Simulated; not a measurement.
## MgO₂: a failed or faulty run and its cure

System: MgO₂ (R-3m, 6 atoms in the cell, total charge −4).
Method of the first run: DFT, PBEsol, plane waves, PAW, no spin polarisation.

The structure derives from a Materials Project entry. Some settings of this run were made unusual or wrong on purpose. Text and figures count atoms from 1; the logs count them from 0 in places.

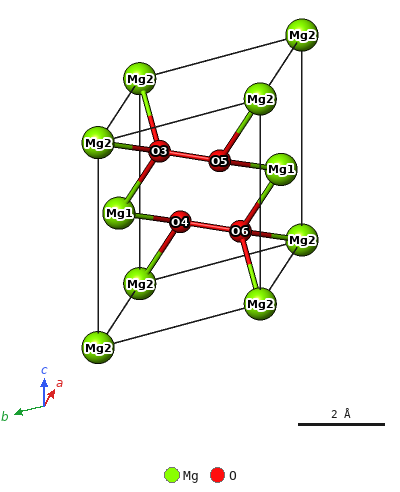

The structure (ball-and-stick view of the cell of the calculation, seen at an oblique angle; atoms are numbered from 1 in the order of the input). An atom can appear more than once, as a periodic image. Near neighbours in the periodic cell (some may lie outside the picture): Mg has 6 O at 2.08 Å; O has 3 Mg at 2.08 Å and 1 O at 1.47 Å.

Input file, the first run:
```yaml
crystal:
  lattice:
    - [3.1676469373, 0.0, 0.0]
    - [-1.5838234687, -0.914420906, -3.4573706248]
    - [0.0, 5.4865254359, 0.0]
  atoms:
    - { symbol: Mg, position: [0.5, 0.0, 0.5] }
    - { symbol: Mg, position: [0.0, 0.0, 0.0] }
    - { symbol: O, position: [0.3562849402, 0.7125698805, 0.7854283134] }
    - { symbol: O, position: [0.8562849402, 0.7125698805, 0.2854283134] }
    - { symbol: O, position: [0.1437150598, 0.2874301195, 0.7145716866] }
    - { symbol: O, position: [0.6437150598, 0.2874301195, 0.2145716866] }
basis:
  ecutwfc: 420
kpoints:
  mp_grid: { grid: [10, 10, 6] }
hamiltonian:
  xc: pbesol
scf:
  occupations: { method: gaussian, width: 0.05 }
  max_iter: 50
output:
  forces: true
  eigenvalues: true
  stress: true
total_charge: -4
```

Launched with:
```bash
dft run input.yaml --threads 2 --pin off --max-ram 5120MiB --backend cpu --events-out ev --progress --plain --runs-dir out
```

Hardware: 2 threads of Intel Xeon (Sapphire Rapids), 32 GiB of memory available, shared host.

Output, shortened to warnings, some set-up lines, iterations and results (the first run):
```
Basis set: ecut = 420 eV, 1183 PW (Γ), exchange–correlation on 48×54×80 points (8 copies of the dense FFT grid, shifted against one another)
Symmetry: 8 space group operations
k-points: 172 of 600
Initial density: superposition of atomic densities (neutral atoms scaled as one to the charged cell's electrons: chi_scale 0, normalization atom), corrected by the library's trained network
[...]
SCF iter   1: F=—  HF=-6033.664668 eV  |F-HF|=—  |Δ(HF+E_count)|=         —  Δρ=2.71e-1  dr2=2.72e1  ethr=1.77e-3  ⟨swp⟩=6.2  Hψ=23280  notcnv=0  defer=2
SCF iter   2: F=—  HF=-6024.353813 eV  |F-HF|=—  |Δ(HF+E_count)|=    9.31e0  Δρ=1.08e-1  dr2=3.43e0  ethr=1.77e-3  ⟨swp⟩=4.0  Hψ=20675  notcnv=0  defer=234
SCF iter   3: F=—  HF=-6021.613799 eV  |F-HF|=—  |Δ(HF+E_count)|=    2.74e0  Δρ=2.56e-2  dr2=1.96e-1  ethr=1.77e-3  ⟨swp⟩=3.5  Hψ=12347  notcnv=0  defer=253
SCF iter   4: F=—  HF=-6021.595824 eV  |F-HF|=—  |Δ(HF+E_count)|=   1.80e-2  Δρ=1.00e-2  dr2=5.76e-2  ethr=4.09e-4  ⟨swp⟩=3.0  Hψ=9979  notcnv=0  defer=252
SCF iter   5: F=—  HF=-6021.587341 eV  |F-HF|=—  |Δ(HF+E_count)|=   8.48e-3  Δρ=2.17e-3  dr2=2.28e-3  ethr=1.20e-4  ⟨swp⟩=2.9  Hψ=9482  notcnv=0  defer=252
SCF iter   6: F=—  HF=-6021.587638 eV  |F-HF|=—  |Δ(HF+E_count)|=   2.97e-4  Δρ=3.31e-4  dr2=5.88e-5  ethr=4.75e-6  ⟨swp⟩=2.0  Hψ=7099  notcnv=0  defer=252
SCF iter   7: F=—  HF=-6021.587797 eV  |F-HF|=—  |Δ(HF+E_count)|=   1.59e-4  Δρ=8.17e-5  dr2=4.83e-6  ethr=1.23e-7  ⟨swp⟩=2.2  Hψ=8875  notcnv=0  defer=252
SCF iter   8: F=—  HF=-6021.587796 eV  |F-HF|=—  |Δ(HF+E_count)|=   1.36e-6  Δρ=2.08e-5  dr2=1.32e-7  ethr=1.01e-8  ⟨swp⟩=2.0  Hψ=8703  notcnv=0  defer=252
SCF iter   9: F=-6021.587796 eV  HF=-6021.587796 eV  |F-HF|=4.73e-9  |Δ(HF+E_count)|=   4.72e-8  Δρ=3.78e-6  dr2=9.27e-9  ethr=2.08e-10  ⟨swp⟩=9.9  Hψ=23982  notcnv=0
SCF 1 converged in 9 iterations: F = -6021.587796 eV  dr2 = 9.27e-9
SCF converged after 9 iterations
Free energy (F): -6021.587796 eV
Harris-Foulkes:  -6021.587796 eV  (|F-HF|=4.73e-9)
Internal energy: -6021.585178 eV  (E = F + TS)
E sigma→0 (E₀):  -6021.586487 eV
Entropy (-TS):   -0.002617 eV (-0.436 meV/atom)
Fermi energy:    12.517517 eV
--- Per-component energies (eV) ---
  E_band       = -641.518115
  E_kinetic    = 938.943189
  E_local      = -4250.344083  (includes V_loc(G=0)·N_el)
  E_nonlocal   = 396.907682
  E_hartree    = 1487.720274
  E_xc         = -395.219316
  E_vxc        = -509.476936  (∫ρ·V_xc dr)
  E_paw        = -1172.473576  (= ΣΔE_a)
  E_vpaw       = -193.002326  (= ΣTr[D̂ρ^β])
  E_aug_tail   = 0.010087  (compensation charges beyond the density's cutoff)
  E_ewald      = -3027.388312
  E_core_change = 0.258876  (= ΣΔE_core)
  E_smearing   = -0.002617  (= −TS)
  E_closure    = -0.000000  (closes the sum)
  E_deformation_potential = -58.835726  (in the stress; not in F)
  Σ components = -6021.587796   (vs F -6021.587796, Δ=0.00e0)
--- Forces (eV/Å), atoms counted from 1 ---
  atom   1  Mg     0.00000000     0.00000000    -0.00000000
  atom   2  Mg    -0.00000000     0.00000000     0.00000000
  atom   3  O     -0.00000000    -0.01061143   -17.35347533
  atom   4  O     -0.00000000    -0.01061143   -17.35347533
  atom   5  O      0.00000000     0.01061143    17.35347533
  atom   6  O      0.00000000     0.01061143    17.35347533
  max |Σ_I F_I| component: 3.55e-15 eV/Å
--- Stress (GPa, compression-positive) ---
      -20.512371      -0.000000       0.000000
       -0.000000     -20.633041      -0.005637
        0.000000      -0.005638     138.780437
  P = ⅓ Tr σ = 32.5450 GPa (325.450 kbar)
```

Question: What went wrong, and how is the input to be mended?

Answer: A setting was made wrong on purpose: a charge that the system can't hold (`total_charge`). So large a charge makes the cell unphysical, and its energy depends on the uniform background. The program still converged; that alone doesn't make its numbers results for the intended system. The cell is charged and computed with a neutralising background, so its energy and pressure depend on the cell and aren't those of a real crystal.

A run of the same system that converges differs from this input as follows (lines with − go, lines with + come):
```diff
-  max_iter: 50
-total_charge: -4
```

Output, shortened to warnings, some set-up lines, iterations and results (the second run):
```
Basis set: ecut = 420 eV, 1183 PW (Γ), exchange–correlation on 48×54×80 points (8 copies of the dense FFT grid, shifted against one another)
Symmetry: 8 space group operations
k-points: 172 of 600
Initial density: superposition of atomic densities (neutral atoms: chi_scale 0, normalization atom), corrected by the library's trained network
[...]
SCF iter   1: F=—  HF=-6067.351062 eV  |F-HF|=—  |Δ(HF+E_count)|=         —  Δρ=1.37e-2  dr2=9.97e-2  ethr=1.77e-3  ⟨swp⟩=6.0  Hψ=21103  notcnv=0
SCF iter   2: F=—  HF=-6067.321051 eV  |F-HF|=—  |Δ(HF+E_count)|=   3.00e-2  Δρ=3.17e-3  dr2=4.55e-3  ethr=2.27e-4  ⟨swp⟩=2.1  Hψ=8179  notcnv=0  defer=329
SCF iter   3: F=—  HF=-6067.320540 eV  |F-HF|=—  |Δ(HF+E_count)|=   5.11e-4  Δρ=1.45e-3  dr2=6.11e-4  ethr=1.03e-5  ⟨swp⟩=2.4  Hψ=7482  notcnv=0  defer=157
SCF iter   4: F=—  HF=-6067.320633 eV  |F-HF|=—  |Δ(HF+E_count)|=   9.24e-5  Δρ=1.94e-4  dr2=1.82e-5  ethr=1.39e-6  ⟨swp⟩=2.0  Hψ=5869  notcnv=0  defer=157
SCF iter   5: F=—  HF=-6067.320629 eV  |F-HF|=—  |Δ(HF+E_count)|=   3.66e-6  Δρ=4.91e-5  dr2=1.25e-6  ethr=4.14e-8  ⟨swp⟩=2.4  Hψ=7279  notcnv=0  defer=157
SCF iter   6: F=-6067.320630 eV  HF=-6067.320630 eV  |F-HF|=1.91e-8  |Δ(HF+E_count)|=   5.18e-7  Δρ=6.64e-6  dr2=3.38e-8  ethr=2.27e-10  ⟨swp⟩=8.9  Hψ=21154  notcnv=0
SCF 1 converged in 6 iterations: F = -6067.320630 eV  dr2 = 3.38e-8
SCF converged after 6 iterations
Free energy (F): -6067.320630 eV
Harris-Foulkes:  -6067.320630 eV  (|F-HF|=1.91e-8)
Internal energy: -6067.320630 eV  (E = F + TS)
E sigma→0 (E₀):  -6067.320630 eV
Fermi energy:    8.039045 eV
--- Per-component energies (eV) ---
  E_band       = -691.825728
  E_kinetic    = 852.883911
  E_local      = -4230.807082  (includes V_loc(G=0)·N_el)
  E_nonlocal   = 385.710272
  E_hartree    = 1471.268226
  E_xc         = -349.594702
  E_vxc        = -449.448721  (∫ρ·V_xc dr)
  E_paw        = -1169.661603  (= ΣΔE_a)
  E_vpaw       = -192.705325  (= ΣTr[D̂ρ^β])
  E_aug_tail   = 0.009785  (compensation charges beyond the density's cutoff)
  E_ewald      = -3027.388312
  E_core_change = 0.258876  (= ΣΔE_core)
  E_smearing   = -0.000000  (= −TS)
  E_closure    = 0.000000  (closes the sum)
  Σ components = -6067.320630   (vs F -6067.320630, Δ=0.00e0)
--- Forces (eV/Å), atoms counted from 1 ---
  atom   1  Mg    -0.00000000     0.00000000     0.00000000
  atom   2  Mg     0.00000000     0.00000000     0.00000000
  atom   3  O     -0.00000000     0.00000822    -0.00015642
  atom   4  O     -0.00000000     0.00000822    -0.00015642
  atom   5  O      0.00000000    -0.00000822     0.00015642
  atom   6  O      0.00000000    -0.00000822     0.00015642
  max |Σ_I F_I| component: 6.94e-18 eV/Å
--- Stress (GPa, compression-positive) ---
       -0.014678      -0.000000      -0.000000
       -0.000000      -0.014195      -0.000377
       -0.000000      -0.000379      -0.018943
  P = ⅓ Tr σ = -0.0159 GPa (-0.159 kbar)
```

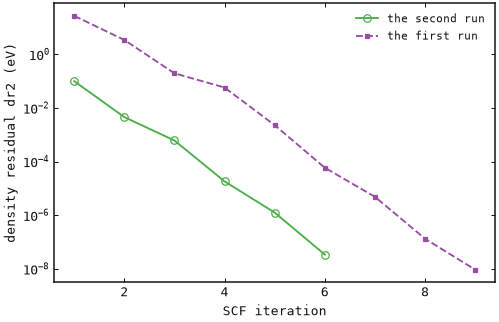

Convergence of the two runs: density residual dr2 against the SCF iteration. The second run takes 6 iterations in all, and the first run takes 9.

The two runs side by side:

| quantity | the first run | the second run |
| --- | --- | --- |
| outcome | converged | converged |
| free energy per atom (eV) | −1003.5980 | −1011.2201 |
| energy per atom, smearing taken to zero (eV) | −1003.5977 | −1011.2201 |
| gap on the mesh (eV) | 0.00 | 2.48 |
| pressure (GPa) | 32.55 | −0.02 |
| largest force (eV/Å) | 17.353 | 0.000 |
| SCF iterations | 9 | 6 |
| irreducible k-points | 172 | 172 |
| plane waves at Γ | 1183 | 1183 |
| wall time (shared host) | 7 s | 4.5 s |

The total energies belong to different systems, so their difference says nothing on which is more stable or more accurate. A gap of 2.48 eV opens on the mesh, where the first run has none. The pressure goes from 32.55 to −0.02 GPa. The largest force goes from 17.353 to 0.000 eV/Å. A charged cell is computed with a uniform neutralising background, so its energy and pressure depend on the cell and aren't those of a real crystal. The SCF takes 6 iterations against 9. On the same kind of shared host the second run took about 0.65 times as long.
